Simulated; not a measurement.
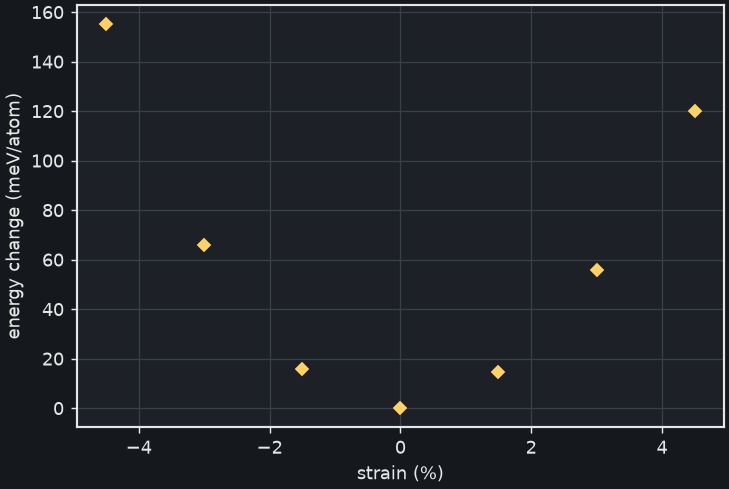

The figure shows the energy change against strain.

Calculation: energy, stress and cell of a relaxed crystal along a series of strains, atoms and what the cell freedom names relaxed within the symmetry; stress is positive in compression; plane waves with PAW datasets, Γ-centred k mesh; energies extrapolated to zero smearing. Level: PBE, no spin polarisation.

Question: For which of these solids was it computed?
A. CdAu, Pm-3m (No. 221), 19.4 Å³/atom, strain kind biaxial ab
B. ZrRu, Pm-3m (No. 221), 17.5 Å³/atom, strain kind uniaxial c
C. HfB, Fm-3m (No. 225), 14.1 Å³/atom, strain kind isotropic

Answer: C, HfB: energy change from 0 meV/atom to 155 meV/atom. The others give: ZrRu, energy change from 0.00 meV/atom to 34.11 meV/atom; CdAu, energy change from −0.09 meV/atom to 3.61 meV/atom.

For CdAu, limits of the calculation: stress is not monotonic along the series.

For HfB, limits of the calculation: given cell holds a small stress on this mesh.

Wall times: PBE single point (9 runs, 2 to 4 atoms), 2.6 to 35 s each; PBE cell relaxation (12 runs, 2 atoms), 38 to 96 s each. They ran on one thread (processor not recorded). Each time covers all that its run computed. The program was a development build.
